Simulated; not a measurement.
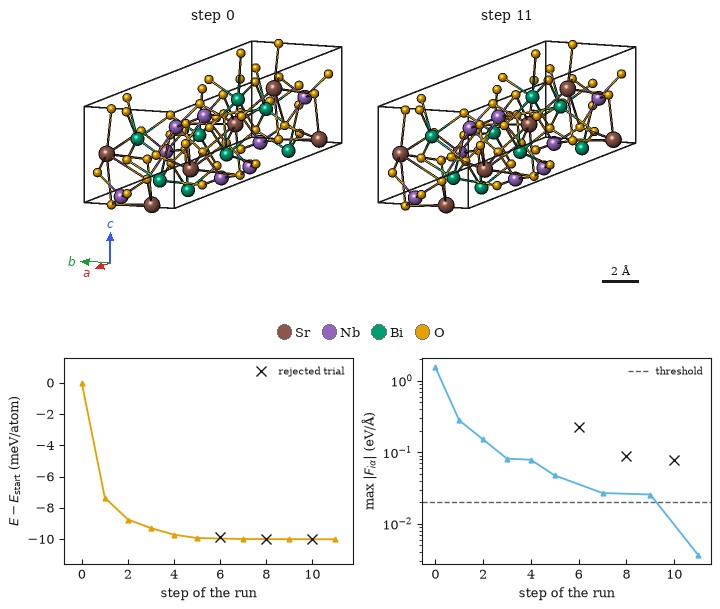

First and last geometry of a relaxation of crystalline SrNb2Bi2O9 (set up in Cmc2_1), with the history of the run. A ball-and-stick model of the conventional cell (2 times the calculation's cell), seen from a free direction. Lengths and directions refer to the drawn axes.

The calculation used DFT, PBE, plane-wave PAW, default files, scalar-relativistic. (plane-wave cutoff 420 eV; k-point mesh 4 × 4 × 4; occupations fermi dirac; smearing width 0.02 eV; no spin polarisation; atoms relaxed in a fixed cell; force threshold 0.02 eV/Å; at most 60 steps)

Q: What do the curves and the structures tell?

A: It converged. After 8 accepted moves (11 points after the start) the energy has fallen by 10.0 meV per atom. Largest force component: 1.6 eV/Å at the start, 0.0037 eV/Å at the end. The line search rejected the trial steps at points 6, 8, 10 of the run, counted from 0. The largest moves, 0.15 Å, are those of Bi atoms. By element the largest moves are Bi 0.15 Å, O 0.12 Å, Nb 0.06 Å, Sr 0.02 Å. The lattice vectors keep their values. Some distances before and after: Bi–O 2.695 → 2.533 Å, Bi–O 2.415 → 2.511 Å, O–Sr 2.723 → 2.649 Å, O–Sr 3.187 → 3.255 Å. Among the angles between lasting bonds that change: O–Bi–O 135.3° → 130.8°, Sr–O–Nb 100.8° → 104.7°, Nb–O–Nb 159.5° → 155.8°. The space group stays Cmc2_1 (No. 36).

Cost: the run behind this (28 atoms in its input) took 5.5 min on 4 threads of Arm Neoverse V2. The command was `dft run input.yaml --threads 4 --pin off --max-ram 8192MiB --backend cpu --events-out ev --progress --plain --runs-dir out`. The host was shared, and the program was a development build.
